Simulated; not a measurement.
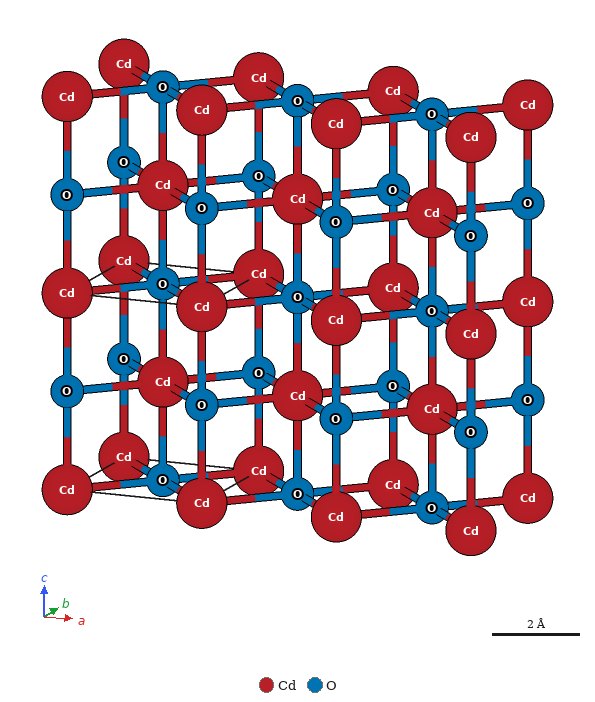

Fig. 1: The structure (ball-and-stick view of the cell 2 times as large as that of the calculation, set on its symmetry axes, repeated 3 × 1 × 2, seen slightly off an axis).

**Band-structure calculation of CdO**

CdO (I4/mmm, 2 atoms in the cell), computed with DFT, PBEsol, all-electron LAPW, scalar-relativistic, no spin polarisation.

The structure derives from an entry of the Crystallography Open Database. It belongs to a series of runs on one base structure; here: equal xx and yy strain of +2 %.

### The program's output
```
LAPW: plane waves up to 9.304 Å⁻¹, error target 5.0e-4 eV per atom; small_component_spin mean_spin; O in spheres of 1.049 Å, 8 of its electrons in bands, Dirac shells []; Cd in spheres of 1.300 Å, 30 of its electrons in bands, Dirac shells [] (how accurate: hamiltonian.pseudopotentials.lapw.basis_error, Limitations)
Engine: dft, aarch64-unknown-linux-gnu
Pseudopotentials: kind: all_electron
Pseudopotential: Cd, LAPW, valence charge 30, lapw/all_electron/scalar/gaussian/Cd, Koelling and Harmon's equation, gaussian nucleus
Pseudopotential: O, LAPW, valence charge 8, lapw/all_electron/scalar/gaussian/O, Koelling and Harmon's equation, gaussian nucleus
Functional definition: PBEsol
  exchange = pbesol_x
  correlation = pbesol_c
Crystal: 2 atoms, lattice volume = 26.941 Å³
Basis set: ecut = 329.77696297588426 eV, 339 PW (Γ), FFT grids on a1, a2, −a2+a3, exchange–correlation at level 2
Bands: 23, of which v1, the nominal top of the filled ones, is band 19 counted from 1 (18 counted from 0)
Symmetry: 16 space group operations
Space group: I4/mmm (ITA 139), of the structure as read, at distance tolerance 3.0e-5 Å
k-points: 126 of 1331
Non-local potential: Cd, projectors of the file, none
Non-local potential: O, projectors of the file, none
Initial density: superposition of atomic densities (chi_scale 0.1, normalization cell, long waves kept (reshape's long-wave potential 0.00 eV rms))
Initial wavefunctions: plane waves of lowest kinetic energy (no species holds an atomic orbital)
Functional: x = pbesol(κ = 0.804, μ = 0.12345679012345678), c = pbesol(β = 0.046)
iter 1 solved again at ethr=8.41e-3 eV; its pass at ethr=1.00e-1 eV (dr2=3.20e0 eV) is discarded
SCF iter   1: F=—  HF=-154208.070466 eV  |F-HF|=—  |Δ(HF+E_count)|=         —  Δρ=9.15e-2  dr2=3.20e0  ethr=8.41e-3  ⟨swp⟩=2.0  Hψ=16953  notcnv=0
preconditioner: auto → none  [insulator: Δε(μ)=0.909 eV  Ē_g=15.110 eV  σ=0.020 eV  W_gap=1.00  n_scr=14 (ndim 8)  ℏωp=30.4 eV  f_vac=0.008  D(μ)=0.00/eV (n_scr^D=0)  ε∞_Penn≈5.0]
SCF iter   2: F=—  HF=-154207.441119 eV  |F-HF|=—  |Δ(HF+E_count)|=   6.29e-1  Δρ=4.97e-2  dr2=7.60e-1  ethr=8.41e-3  ⟨swp⟩=3.0  Hψ=8713  notcnv=0
SCF iter   3: F=—  HF=-154206.442883 eV  |F-HF|=—  |Δ(HF+E_count)|=   9.98e-1  Δρ=1.45e-2  dr2=8.31e-2  ethr=2.00e-3  ⟨swp⟩=3.0  Hψ=9191  notcnv=0
iter 4 solved again at ethr=1.03e-5 eV; its pass at ethr=2.19e-4 eV (dr2=3.91e-3 eV) is discarded
SCF iter   4: F=—  HF=-154206.423934 eV  |F-HF|=—  |Δ(HF+E_count)|=         —  Δρ=3.15e-3  dr2=3.91e-3  ethr=1.03e-5  ⟨swp⟩=2.0  Hψ=14745  notcnv=0
the basis was enlarged: its passes take 52.8 KiB over the memory plan, 1 of 1 planned eigensolver slots
SCF iter   5: F=—  HF=-154206.420862 eV  |F-HF|=—  |Δ(HF+E_count)|=   3.07e-3  Δρ=1.59e-3  dr2=9.70e-4  ethr=1.03e-5  ⟨swp⟩=2.0  Hψ=8321  notcnv=0
SCF iter   6: F=—  HF=-154206.420408 eV  |F-HF|=—  |Δ(HF+E_count)|=   4.54e-4  Δρ=1.21e-4  dr2=3.11e-6  ethr=2.55e-6  ⟨swp⟩=2.0  Hψ=8334  notcnv=0
SCF iter   7: F=-154206.420409 eV  HF=-154206.420409 eV  |F-HF|=1.81e-8  |Δ(HF+E_count)|=   1.85e-6  Δρ=9.75e-6  dr2=1.34e-8  ethr=8.19e-9  ⟨swp⟩=2.6  Hψ=8404  notcnv=0
SCF 1 converged in 7 iterations: F = -154206.420409 eV  dr2 = 1.34e-8
```

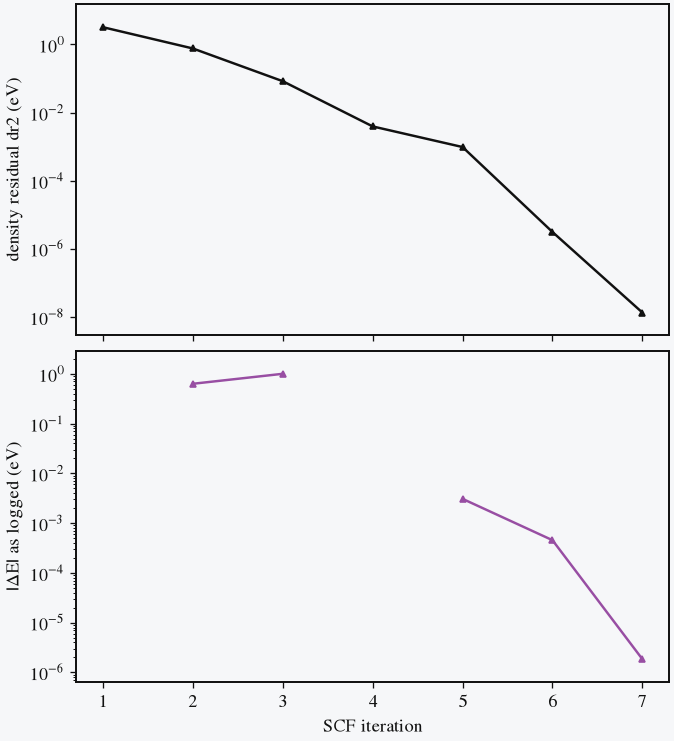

Fig. 2: Convergence of the self-consistent field: density residual dr2 and size of the energy change against the SCF iteration. The residual falls at every step.

```
NSCF: frozen V_eff on 41 k-points
SCF converged after 7 iterations
Free energy (F): -154206.420409 eV
Harris-Foulkes:  -154206.420409 eV  (|F-HF|=1.81e-8)
Internal energy: -154206.420279 eV  (E = F + TS)
E sigma→0 (E₀):  -154206.420344 eV
Entropy (-TS):   -0.000130 eV (-0.065 meV/atom)
Fermi energy:    12.807005 eV
--- Per-component energies (eV) ---
  E_band       = -5077.462756
  E_kinetic    = 161423.220300
  E_xc         = -4363.947310
  E_electrostatic = -311265.693270  (all electrons and nuclei)
  E_smearing   = -0.000130  (= −TS)
  E_closure    = 0.000000  (closes the sum)
  E_atoms      = -154197.890198  (free atoms, spherical and without spin; not in F)
  Σ components = -154206.420409   (vs F -154206.420409, Δ=0.00e0)
  Basis errors (estimates in eV, not in F): energy 1.8e-4 per atom: plane waves 1.6e-4 (8.8e-5 summed), levels above the bands 2.9e-277, relativity 3.4e-8, radial functions 2.1e-5, core shells 4.4e-8; eigenvalues (radial functions only) 4.5e-5; not estimated: angular momenta, meshes, grids; target (lapw.basis_error) 5.0e-4; muffin-tin radii O 1.049 Å, Cd 1.300 Å
--- Forces (eV/Å), atoms counted from 1 ---
  atom   1  Cd     0.00000000    -0.00000000     0.00000000
  atom   2  O      0.00000000     0.00000000     0.00000000
  max |Σ_I F_I| component: 5.52e-30 eV/Å
--- Stress (GPa, compression-positive) ---
       -6.062487       0.000000       0.000000
        0.000000      -6.062487       0.000000
        0.000000       0.000000      -4.651152
  P = ⅓ Tr σ = -5.5920 GPa (-55.920 kbar)
--- Band table (eV; the first three rows and the last of 126) ---
  k-point 0: bands = ["-490.1792", "-374.9571", "-374.9470", "-374.9470", "-374.9470", "-374.9329", "-87.5087", "-48.6299", "-48.6299", "-48.6180", "-4.3063", "6.1277", "6.1277", "6.1694", "6.3988", "6.4378", "11.4250", "11.5152", "11.5152", "12.1561", "27.0198", "29.3574", "29.3574"]
  k-point 1: bands = ["-490.1792", "-374.9571", "-374.9470", "-374.9470", "-374.9470", "-374.9329", "-87.5087", "-48.6307", "-48.6301", "-48.6185", "-4.2525", "6.1068", "6.1417", "6.1759", "6.3525", "6.3799", "10.6558", "11.5712", "11.6148", "13.1002", "26.0964", "28.4720", "28.5225"]
  k-point 2: bands = ["-490.1792", "-374.9571", "-374.9470", "-374.9470", "-374.9470", "-374.9329", "-87.5085", "-48.6329", "-48.6306", "-48.6196", "-4.1043", "6.0001", "6.0726", "6.1015", "6.3475", "6.3512", "9.7994", "11.8634", "11.8740", "14.3235", "24.0975", "27.0582", "27.3784"]
  k-point 125: bands = ["-490.1792", "-374.9571", "-374.9470", "-374.9470", "-374.9470", "-374.9329", "-87.5076", "-48.6363", "-48.6357", "-48.6312", "-3.6669", "5.7367", "6.5800", "6.6997", "6.7778", "7.0282", "8.7507", "10.4172", "10.6856", "16.6432", "21.1218", "22.9584", "25.4121"]
```

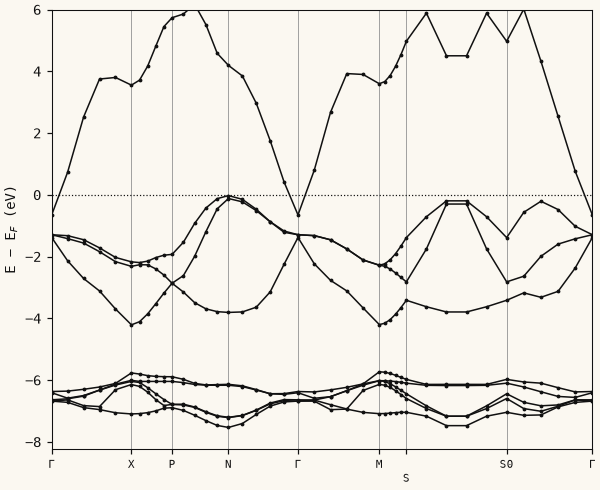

Fig. 3: Band structure along Γ–X–P–N–Γ–M–S–S0–Γ, with energies from the Fermi level. Bands cross the Fermi level: a metal at this level of theory.

This output came from the following input.

### Input file
```yaml
crystal:
  lattice:
    - [0.0, 2.395113, 2.34815]
    - [2.395113, 0.0, 2.34815]
    - [2.395113, 2.395113, 0.0]
  atoms:
    - { symbol: Cd, position: [0.0, 0.0, 0.0] }
    - { symbol: O, position: [0.5, 0.5, 0.5] }
kpoints:
  mp_grid: { grid: [11, 11, 11] }
  band_path:
    path:
      - [0.0, 0.0, 0.0]
      - [0.0, 0.5, 0.5]
      - [0.25, 0.75, 0.5]
      - [0.0, 0.5, 0.0]
      - [0.0, 0.0, 0.0]
      - [0.5, 0.5, 0.0]
      - [0.38005, 0.61995, 0.0]
      - [-0.38005, 0.38005, 0.0]
      - [0.0, 0.0, 0.0]
    npoints: 5
scf:
  occupations: { method: fermi_dirac, width: 0.02 }
hamiltonian:
  xc: pbesol
  pseudopotentials: { kind: all_electron, lapw: { basis_error: 0.0005 } }
output:
  forces: true
  stress: true
  eigenvalues: true
```

Launched with:
```bash
dft run input.yaml --threads 1 --pin off --max-ram 3072MiB --backend cpu --events-out ev --progress --plain --runs-dir out
```

### Results in brief

- outcome: converged
- space group (tolerance 0.01 Å): I4/mmm (139)
- electrons in bands: 38
- free energy: −154206.4204 eV
- Fermi energy: 12.807 eV
- pressure: −5.59 GPa
- electronic character: metal
- largest force (length of the vector): under 0.001 eV/Å
- hardware: 1 thread of Arm Neoverse V2, 24 GiB of memory available, shared host
- wall time: 26 s
- peak memory: 0.52 GiB

### Notes

The cell is under a tension of 5.6 GPa at this level, so it is not at its volume of zero pressure.
